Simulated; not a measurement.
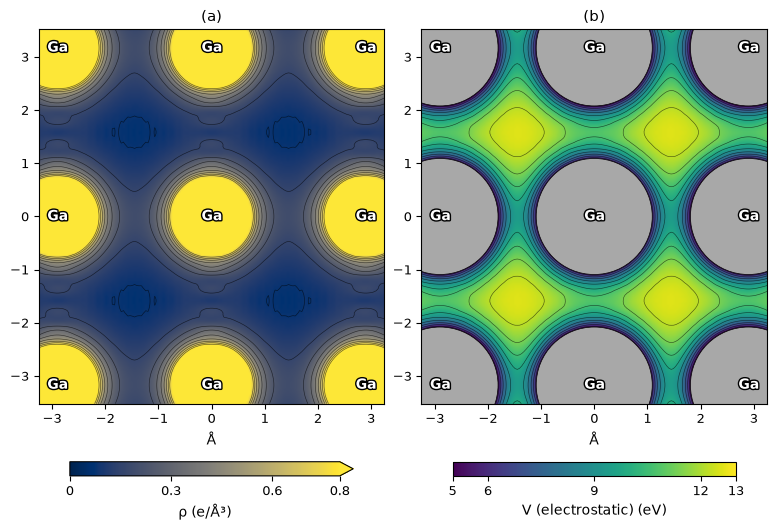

*Ga. (a) valence pseudo-density; (b) electrostatic potential energy of an electron on the (010) plane of the standardised cell. Grey discs cover the atomic cores in the potential map.*

Space group P2₁/m (the run itself found P-1); changed on purpose from its base cell (atoms shaken by about 0.15 Å, then relaxed in the fixed cell).

Theory: DFT, PBEsol, PAW with the program's default frozen-core files, scalar-relativistic.

```cif
data_structure
_symmetry_space_group_name_H-M 'P 1'
_symmetry_Int_Tables_number 1
_cell_length_a 2.9000
_cell_length_b 8.1300
_cell_length_c 3.1700
_cell_angle_alpha 90.000
_cell_angle_beta 90.000
_cell_angle_gamma 90.000
_cell_volume 74.74
loop_
_atom_site_label
_atom_site_type_symbol
_atom_site_fract_x
_atom_site_fract_y
_atom_site_fract_z
_atom_site_occupancy
Ga1 Ga 0.00000 0.13534 0.74993 1
Ga2 Ga 0.50000 0.63534 0.74993 1
Ga3 Ga 0.49847 0.36313 0.25007 1
Ga4 Ga 0.99847 0.86313 0.25007 1
```

### What do the fields say about this system?

Atoms in the plane: Ga. Ga–Ga (2.90 Å): the density is about 0.19 e/Å³ at the midpoint. Between the atoms the lowest density in this plane is 0.07 e/Å³. Outside the cores the potential energy rises away from the atoms and is highest about 1.9 Å from the nearest atoms; its zero is arbitrary.

### Does the calculation give a band gap?

It is gapless in this calculation (a metal or semimetal).

Run time: the run behind this (2 atoms in its input) needed 31 s (wall time) on one thread (processor not recorded). The command was `dft run input.yaml --threads 1 --pin off --max-ram 2048MiB --backend cpu --events-out ev --progress --plain --runs-dir out`. The program was a development build.
